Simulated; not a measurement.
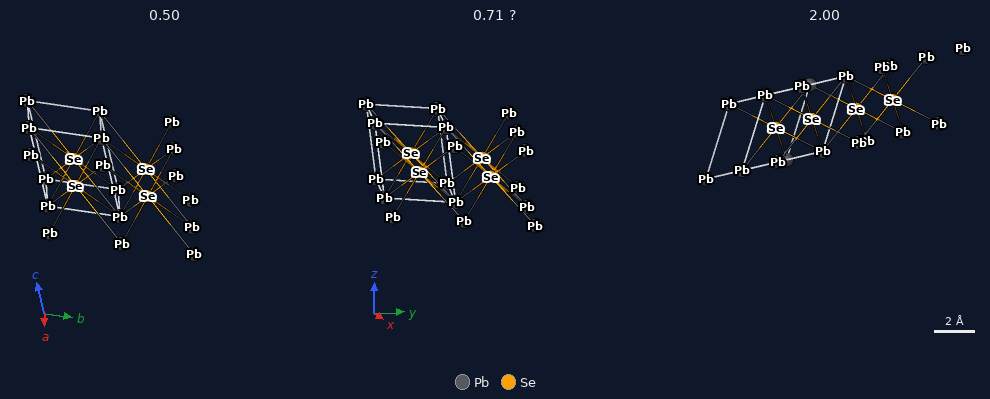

A scan of a crystal of PbSe (Pm-3m): the ratio of the cell's length along [111] to its lengths across, counted as 1 for the reference, is changed at fixed volume (a trigonal path), with the atoms kept at their fractional coordinates. x, y and z are the Cartesian axes of the input. The picture is a ball-and-stick view of the cell of the calculation, repeated 2 × 2 × 1 with one cell outlined, seen slightly off an axis.

All numbers below come from DFT PBE+D3(BJ), scalar-relativistic, plane waves, PAW. (plane-wave cutoff 420 eV; k-point mesh 14 × 14 × 14; occupations gaussian; smearing width 0.15 eV; no spin polarisation). Energies (free energies at the smearing named) are counted from the cell as listed in its source, which wasn't relaxed.

```json
{"axial ratio over its reference value": "0.50", "ΔE (meV/atom)": "3860"}
{"axial ratio over its reference value": "0.60", "ΔE (meV/atom)": "1352"}
{"axial ratio over its reference value": "0.71", "ΔE (meV/atom)": "?"}
{"axial ratio over its reference value": "0.85", "ΔE (meV/atom)": "53"}
{"axial ratio over its reference value": "1.00", "ΔE (meV/atom)": "0"}
{"axial ratio over its reference value": "1.41", "ΔE (meV/atom)": "−69"}
{"axial ratio over its reference value": "2.00", "ΔE (meV/atom)": "−186"}
```

> Fill in the missing row.

A straight line between the two neighbours gives 780 meV/atom. A cubic through the four nearest rows (0.50, 0.60, 0.85, 1.00) gives, with Lagrange weights, (−0.2552)(3860) + (0.8526)(1352) + (0.5104)(53) + (−0.1078)(0) = 195 meV/atom. The calculation gives 435 meV/atom, so the cubic is 240 meV/atom too low and the straight line 345 meV/atom too high, as the curve bends upwards here.

The whole profile:

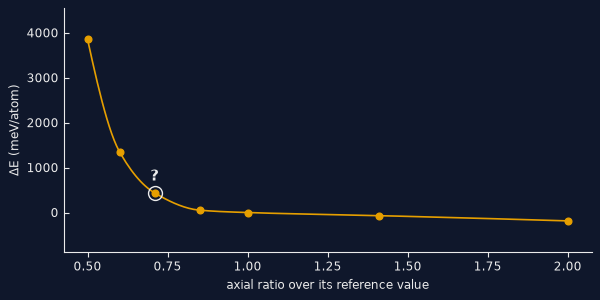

Time and hardware: 7 of the runs behind this (PBE+D3(BJ) single point; inputs of 2 atoms) took 8.9 to 29 s of wall time each (median 27 s), on one thread (processor not recorded). The program was a development build.
